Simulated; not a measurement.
# Geometry relaxation, with input and output: GaAs (part 3 of 3)

Continued. System: GaAs (slab, 12 atoms in the cell). Method: DFT PBEsol, scalar-relativistic, plane waves, PAW, no spin polarisation; cutoff 420 eV, 5×9×1 k-mesh, Gaussian smearing of 0.05 eV. The structure derives from an entry of the Crystallography Open Database. The input holds or restrains some coordinates. Forces given for the steps count only the free coordinates. It belongs to a series of runs on one base structure; here: upper atoms moved at random (sigma 0.25 Å), then relaxed.

### Output, continued
```
--- Relaxed structure (20 steps of the walk, 19 accepted, 0 SCFs on fresh bases) ---
  F+E_penalty+E_count = -51335.37304202 eV   max|allowed force component| = 7.593e-3 eV/Å
  atoms:
    - { symbol: As, position: [0.5, 0.5, 0.3397840381] }
    - { symbol: As, position: [0.0, 0.5, 0.3397840381] }
    - { symbol: Ga, position: [0.25, 0.5, 0.4038704229000001] }
    - { symbol: Ga, position: [0.75, 0.5, 0.4038704229000001] }
    - { symbol: As, position: [0.7494901575829298, -1.993379477737488e-5, 0.4665179466303678] }
    - { symbol: As, position: [0.24977878903770687, 0.00011595491462305995, 0.48436021657736134] }
    - { symbol: Ga, position: [0.5289533584167089, -0.0002455207908207939, 0.5404915920856153] }
    - { symbol: Ga, position: [-0.028876440583032435, -0.0002471017487045092, 0.5401145320741523] }
    - { symbol: As, position: [-0.030198298624112458, 0.4998468263560671, 0.611697484694757] }
    - { symbol: As, position: [0.5317937892362119, 0.49983862251542993, 0.6120475502654079] }
    - { symbol: Ga, position: [0.7514549371282295, 0.9991337781601637, 0.6628912999201131] }
    - { symbol: Ga, position: [0.25096022521958916, 0.4995748853387702, 0.5713063492013185] }
```

### Trajectory as extended XYZ (Å, eV, eV/Å), 8 of the 20 frames kept, from step=1 to step=20
```
12
Lattice="8.0020 0.0000 0.0000 0.0000 4.0010 0.0000 0.0000 0.0000 22.0728" Properties=species:S:1:pos:R:3:forces:R:3 step=1 energy=-51333.84430
As    4.0010    2.0005    7.5000    0.0004   0.0686   0.2500
As    0.0000    2.0005    7.5000   -0.0232   0.0562   0.2075
Ga    2.0005    2.0005    8.9146   -0.0447   0.4284  -0.3689
Ga    6.0015    2.0005    8.9146    0.0299   0.2786  -0.3079
As    5.9570    0.0583   10.3956    0.7449  -0.3003   0.2492
As    2.0038    0.0751   10.3778    0.0188  -0.4497   0.4791
Ga    4.0183    0.0366   11.7531   -0.5817  -0.0779   0.8180
Ga    0.0216    0.0295   11.8007   -0.0828   0.0804   0.4161
As    0.0315    2.1499   13.6366   -2.3570  -0.6868  -2.3878
As    4.0958    2.0446   13.4036   -0.3174   0.1307  -0.7878
Ga    5.9987    2.0541   14.9979   -0.2203   0.1101   0.8381
Ga    1.9649    2.5539   14.4826    2.8332   0.3619   0.5944
12
Lattice="8.0020 0.0000 0.0000 0.0000 4.0010 0.0000 0.0000 0.0000 22.0728" Properties=species:S:1:pos:R:3:forces:R:3 step=4 energy=-51334.89808
As    4.0010    2.0005    7.5000    0.0211   0.0274   0.1896
As    0.0000    2.0005    7.5000   -0.0122   0.0264   0.1815
Ga    2.0005    2.0005    8.9146   -0.0031   0.0389  -0.0709
Ga    6.0015    2.0005    8.9146    0.0082   0.0674  -0.0809
As    6.0151    0.0223   10.4151   -0.0131  -0.0225  -0.0225
As    2.0002    0.0098   10.4137   -0.0163  -0.0207   0.0478
Ga    3.9927    0.0171   11.7928    0.0816   0.0252  -0.0811
Ga    0.0196    0.0363   11.8199   -0.0552  -0.0310  -0.1062
As   -0.2481    2.0381   13.3129    0.1150   0.0346   0.0967
As    4.2793    2.0276   13.2834   -0.1055  -0.0089   0.0933
Ga    5.9931    2.1638   15.2612    0.0251   0.0723   0.1170
Ga    2.0240    2.3395   14.0151   -0.0457  -0.2092  -0.3646
12
Lattice="8.0020 0.0000 0.0000 0.0000 4.0010 0.0000 0.0000 0.0000 22.0728" Properties=species:S:1:pos:R:3:forces:R:3 step=6 energy=-51335.01629
As    4.0010    2.0005    7.5000    0.0062  -0.0081   0.1581
As    0.0000    2.0005    7.5000   -0.0018  -0.0065   0.1669
Ga    2.0005    2.0005    8.9146    0.0100   0.0218  -0.0529
Ga    6.0015    2.0005    8.9146   -0.0045   0.0511  -0.2054
As    6.0011    0.0090   10.3821   -0.0015  -0.0389  -0.0306
As    2.0075    0.0018   10.4300   -0.0094  -0.0206   0.0011
Ga    4.0208   -0.0227   11.7908    0.0481   0.0076  -0.0503
Ga   -0.0131   -0.0281   11.7765   -0.0388   0.0191  -0.0224
As   -0.3031    1.9797   13.2864    0.1013  -0.0308   0.0951
As    4.3203    1.9830   13.2973   -0.0935  -0.0255   0.0914
Ga    6.0173    2.4172   15.2956    0.0004   0.0852   0.0117
Ga    2.0085    2.1360   13.7514   -0.0165  -0.0541  -0.1617
12
Lattice="8.0020 0.0000 0.0000 0.0000 4.0010 0.0000 0.0000 0.0000 22.0728" Properties=species:S:1:pos:R:3:forces:R:3 step=9 energy=-51335.10593
As    4.0010    2.0005    7.5000   -0.0322  -0.0252   0.1823
As    0.0000    2.0005    7.5000    0.0344  -0.0240   0.1792
Ga    2.0005    2.0005    8.9146   -0.0013   0.0006  -0.0050
Ga    6.0015    2.0005    8.9146    0.0020  -0.0205  -0.3065
As    6.0052   -0.0065   10.3542   -0.0089   0.0027  -0.0080
As    2.0014   -0.0046   10.4720    0.0162  -0.0037   0.0102
Ga    4.0616   -0.0958   11.7882    0.0096  -0.0078   0.0004
Ga   -0.0548   -0.1003   11.7890   -0.0203  -0.0028   0.0020
As   -0.3285    1.9045   13.3387   -0.0804  -0.0062   0.0446
As    4.3318    1.9087   13.3389    0.0682  -0.0027   0.0440
Ga    6.0063    2.9820   15.1594   -0.0054   0.0767  -0.1072
Ga    2.0006    2.0939   13.5135    0.0180   0.0129  -0.0360
12
Lattice="8.0020 0.0000 0.0000 0.0000 4.0010 0.0000 0.0000 0.0000 22.0728" Properties=species:S:1:pos:R:3:forces:R:3 step=12 energy=-51335.21499
As    4.0010    2.0005    7.5000   -0.0605  -0.0174   0.1983
As    0.0000    2.0005    7.5000    0.0608  -0.0178   0.2033
Ga    2.0005    2.0005    8.9146    0.0048  -0.0199   0.0353
Ga    6.0015    2.0005    8.9146   -0.0028  -0.0510  -0.3514
As    5.9994   -0.0107   10.3312    0.0121   0.0131  -0.0324
As    2.0034   -0.0095   10.5201   -0.0166   0.0216   0.0401
Ga    4.1003   -0.1059   11.8045    0.0443   0.0212   0.0161
Ga   -0.0984   -0.1038   11.7995   -0.0378   0.0175   0.0244
As   -0.3667    1.9019   13.3794   -0.0078  -0.0351  -0.0121
As    4.3731    1.9002   13.3813    0.0077  -0.0381  -0.0045
Ga    6.0030    3.4942   14.8767    0.0045   0.1388  -0.0165
Ga    2.0035    2.0536   13.2630   -0.0086  -0.0330  -0.1004
12
Lattice="8.0020 0.0000 0.0000 0.0000 4.0010 0.0000 0.0000 0.0000 22.0728" Properties=species:S:1:pos:R:3:forces:R:3 step=15 energy=-51335.34968
As    4.0010    2.0005    7.5000   -0.1614  -0.0029   0.3089
As    0.0000    2.0005    7.5000    0.1645  -0.0024   0.3007
Ga    2.0005    2.0005    8.9146   -0.0041  -0.0136  -0.1162
Ga    6.0015    2.0005    8.9146   -0.0017   0.0269  -0.6352
As    6.0073   -0.0002   10.2553   -0.0320  -0.0792   0.1229
As    1.9912    0.0122   10.6980    0.0706  -0.0103  -0.0294
Ga    4.2368   -0.0681   11.8687   -0.0506  -0.0085   0.0942
Ga   -0.2335   -0.0673   11.8760    0.0039  -0.0113   0.0231
As   -0.3362    1.9345   13.4285    0.0305   0.0193   0.0427
As    4.3407    1.9339   13.4418   -0.1160   0.0174  -0.0754
Ga    6.0061    3.8743   14.7098   -0.0158   0.0207   0.0242
Ga    1.9963    1.9175   12.7138    0.1121   0.0438  -0.0602
12
Lattice="8.0020 0.0000 0.0000 0.0000 4.0010 0.0000 0.0000 0.0000 22.0728" Properties=species:S:1:pos:R:3:forces:R:3 step=17 energy=-51335.37000
As    4.0010    2.0005    7.5000   -0.1631   0.0005   0.3254
As    0.0000    2.0005    7.5000    0.1641   0.0000   0.3314
Ga    2.0005    2.0005    8.9146    0.0028   0.0058  -0.2369
Ga    6.0015    2.0005    8.9146   -0.0044  -0.0071  -0.4395
As    5.9983   -0.0011   10.2909   -0.0011   0.0043   0.0120
As    1.9992    0.0047   10.7088    0.0004  -0.0065  -0.0284
Ga    4.2399   -0.0062   11.9322    0.0227   0.0000  -0.0262
Ga   -0.2386   -0.0038   11.9255   -0.0251  -0.0021  -0.0191
As   -0.2639    1.9957   13.4904    0.0482  -0.0034   0.0281
As    4.2732    1.9933   13.4958   -0.0481  -0.0001   0.0331
Ga    6.0084    3.9709   14.6920    0.0006   0.0097  -0.0344
Ga    2.0052    2.0008   12.6073    0.0028  -0.0014   0.0540
12
Lattice="8.0020 0.0000 0.0000 0.0000 4.0010 0.0000 0.0000 0.0000 22.0728" Properties=species:S:1:pos:R:3:forces:R:3 step=20 energy=-51335.37304
As    4.0010    2.0005    7.5000   -0.1545   0.0002   0.3199
As    0.0000    2.0005    7.5000    0.1552   0.0002   0.3275
Ga    2.0005    2.0005    8.9146    0.0039  -0.0005  -0.2332
Ga    6.0015    2.0005    8.9146   -0.0051  -0.0003  -0.4226
As    5.9974   -0.0001   10.2974    0.0025  -0.0002   0.0001
As    1.9987    0.0005   10.6912    0.0034  -0.0003   0.0076
Ga    4.2327   -0.0010   11.9302   -0.0008   0.0008  -0.0042
Ga   -0.2311   -0.0010   11.9219   -0.0025   0.0010  -0.0030
As   -0.2416    1.9999   13.5019    0.0007  -0.0029   0.0041
As    4.2554    1.9999   13.5096   -0.0016  -0.0027   0.0059
Ga    6.0131    3.9975   14.6319   -0.0011   0.0022  -0.0011
Ga    2.0082    1.9988   12.6104    0.0000   0.0025  -0.0008
```

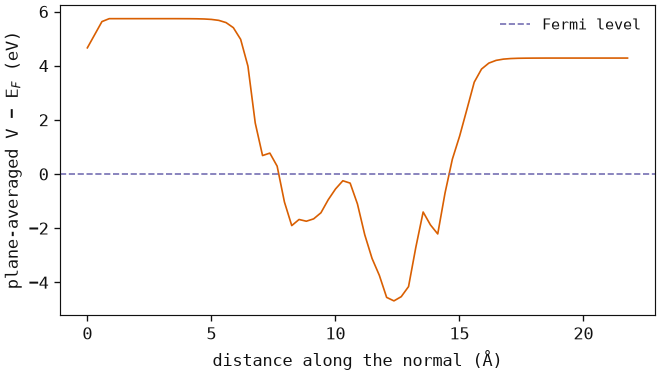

Fig. 1: Plane average of the electrostatic potential energy of an electron across the cell, from the Fermi level. The vacuum level lies 4.28 eV above the Fermi level on the upper side and 5.74 eV on the lower.

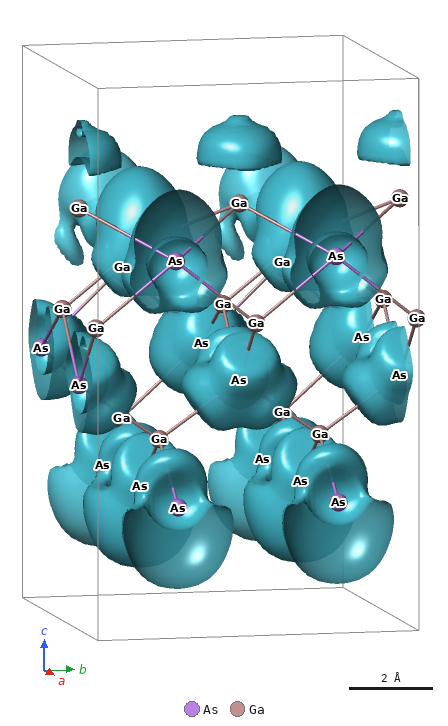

Fig. 2: Isosurface of the ELF at 0.6 (cyan), seen slightly off an axis. Only the valence region is drawn (cores and ρ < 0.01 e/Å³ removed). Sticks mark near contacts. Values along the shortest contacts: Ga–As (2.40 Å): the ELF peaks at about 0.75 between the atoms, which marks a shared electron pair. Ga–As (2.45 Å): the ELF is about 0.70 at the midpoint. The fields are those of the smooth PAW valence density.

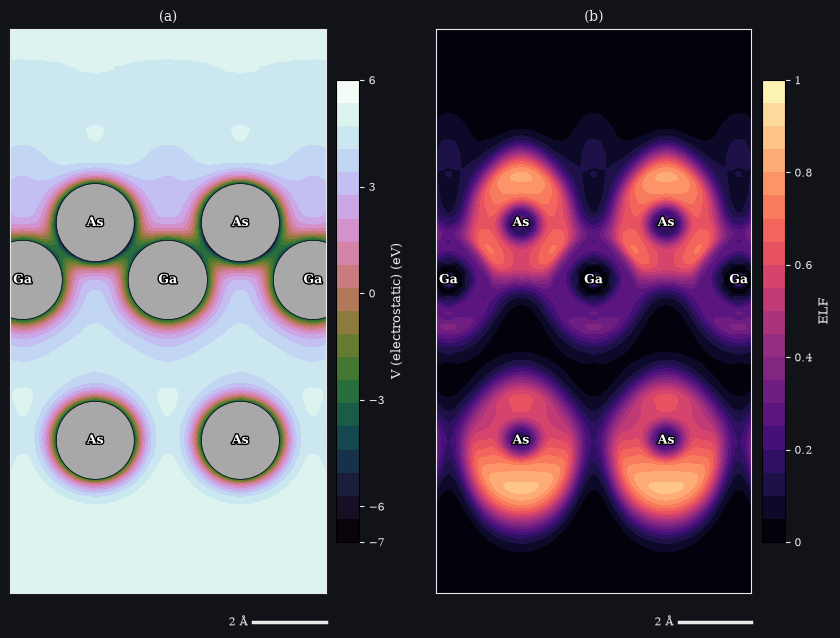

Fig. 3: (a) electrostatic potential energy of an electron; (b) electron localisation function on the (100) plane of the calculation cell, a cut from vacuum to vacuum. Grey discs, where drawn, cover atomic cores. Ga–As (2.55 Å): the ELF is about 0.65 at the midpoint.

The run was set up as follows.

### Input file
```yaml
crystal:
  lattice:
    - [8.0020093052, 0.0, 0.0]
    - [0.0, 4.0010046526, 0.0]
    - [0.0, 0.0, 22.0728438035]
  atoms:
    - { symbol: As, position: [0.5, 0.5, 0.3397840381] }
    - { symbol: As, position: [0.0, 0.5, 0.3397840381] }
    - { symbol: Ga, position: [0.25, 0.5, 0.4038704229] }
    - { symbol: Ga, position: [0.75, 0.5, 0.4038704229] }
    - { symbol: As, position: [0.7444327183, 0.0145802586, 0.4709662] }
    - { symbol: As, position: [0.2504137053, 0.0187813583, 0.470162721] }
    - { symbol: Ga, position: [0.5021654384, 0.0091565555, 0.5324698463] }
    - { symbol: Ga, position: [0.0027030231, 0.0073681047, 0.5346236439] }
    - { symbol: As, position: [0.0039379969, 0.5373325736, 0.617798622] }
    - { symbol: As, position: [0.5118424674, 0.5110254174, 0.6072455421] }
    - { symbol: Ga, position: [0.7496476468, 0.5134054906, 0.6794733694] }
    - { symbol: Ga, position: [0.2455492597, 0.6383099693, 0.6561297688] }
basis:
  ecutwfc: 420
kpoints:
  mp_grid: { grid: [5, 9, 1] }
hamiltonian:
  xc: pbesol
scf:
  occupations: { method: gaussian, width: 0.05 }
output:
  forces: true
  eigenvalues: true
  write_density: true
  write_potential: true
  elf: true
  volumetric_format: npy
relax:
  adjacent_minimum: "off"
  f_tol: 0.02
  max_steps: 90
  constraints: [{ sites: [0, 1, 2, 3] }]
efield:
  axis: 3
  dipole_correction: true
  ramp_width: 0.04
```

Run as:
```bash
dft run input.yaml --threads 4 --pin off --max-ram 10240MiB --backend cpu --events-out ev --progress --plain --runs-dir out
```

### Results in brief

```tsv
quantity	value
outcome	converged under the restraints of the input
electrons treated	168
free energy	−51335.3730 eV
work function, top face	4.28 eV
work function, bottom face	5.74 eV
Fermi energy	−0.008 eV
gap on the k-point mesh	none (metallic)
final volume	706.69 Å³
work function (upper face)	4.28 eV
largest force (length of the vector) at the end, held atoms and coordinates included	0.423 eV/Å
hardware	4 threads of Intel Xeon (Granite Rapids), 32 GiB of memory available, shared host
wall time	8.3 min (CPU time 33 min)
peak memory	2.5 GiB
```
